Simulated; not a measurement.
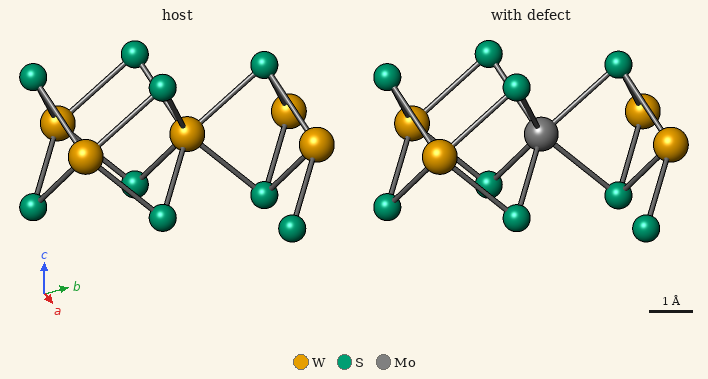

Left: perfect WS₂. Right: the same region with one point defect, after relaxing the atoms in a supercell of 42 sites. The picture is a ball-and-stick view of the atoms within 4.6 Å of one point, in a slice 5.0 Å thick across the line of sight, seen slightly off an axis.

Theory: DFT PBE, scalar-relativistic, plane waves, PAW. (plane-wave cutoff 420 eV; k-point mesh 2 × 2 × 2; occupations gaussian; smearing width 0.01 eV; collinear spin) The cell is small and the k-mesh coarse, so the numbers are rough. A uniform background neutralises the charged cell. The axes drawn are those of the host's conventional cell.

### Which defect is it?

A tungsten atom is replaced by molybdenum.

The charge state of the cell is −1.

### How does the lattice respond?

In the host the W atom has 6 S at 2.42 Å; the Mo atom ends with 6 S at 2.43 Å.

Wall times with 42 atoms in the input, where recorded: PBE single point, 21 s; PBE relaxation, 4.2 min. They ran on 4 threads of Arm Neoverse V1. The times give a sense of scale, and aren't a controlled comparison. The machines were shared, so the times are rough. The program was a development build.
